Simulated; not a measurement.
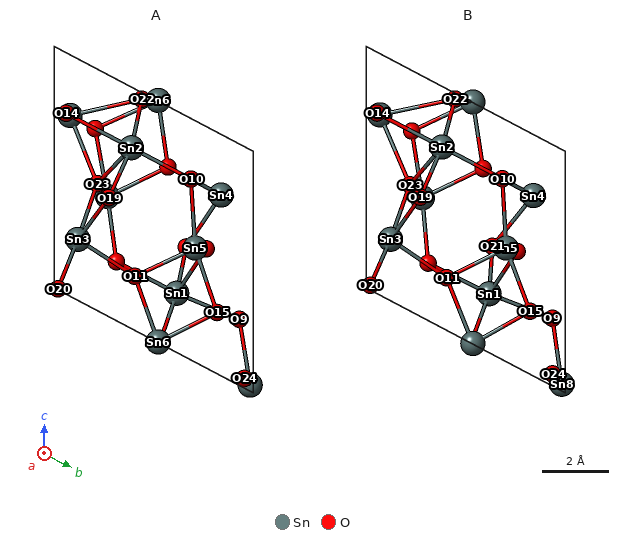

Two geometries of a defect cell of composition Sn9O16 (cell charge +2), drawn at one scale. One is the start of a relaxation, the other its converged end. A ball-and-stick model of the cell of the calculation, seen along the a axis.

Method: DFT PBE, scalar-relativistic, plane waves, PAW. Settings: plane-wave cutoff 420 eV; k-point mesh 3 × 3 × 3; occupations gaussian; smearing width 0.01 eV; no spin polarisation; atoms relaxed in a fixed cell; force threshold 0.025 eV/Å; at most 45 steps.

Which one is relaxed?

Structure A is the relaxed one. Case: Sn interstitial, charge +2, atoms relaxed at the host's cell. An O atom moves most: 0.18 Å along [−1 3 −2]. By element the largest moves are O 0.18 Å, Sn 0.14 Å. The lattice vectors keep their values. Near-neighbour distances that change, for instance: O–Sn 2.709 → 2.535 Å, O–Sn 2.411 → 2.295 Å, O–Sn 2.388 → 2.292 Å, O–Sn 2.174 → 2.099 Å. Among the angles between lasting bonds that change: O–Sn–Sn 93.6° → 101.9°, Sn–O–Sn 100.3° → 107.3°, O–Sn–O 98.8° → 93.4°. Over 5 accepted moves (7 points after the start) the energy falls by 0.211 eV per cell of the calculation. Largest force component: 1 eV/Å at the start, 0.01 eV/Å at the end. The line search rejected the trial steps at points 3, 5 of the run, counted from 0. Cost: 3.3 min on 4 threads of Arm Neoverse V2, on a shared host, peak memory 1.3 GiB.

Limits of the set-up: the periodic images lie only 6.8 Å apart, so the values are limited by the cell's size; the cell is charged, on a uniform background, and energies carry no finite-size correction.
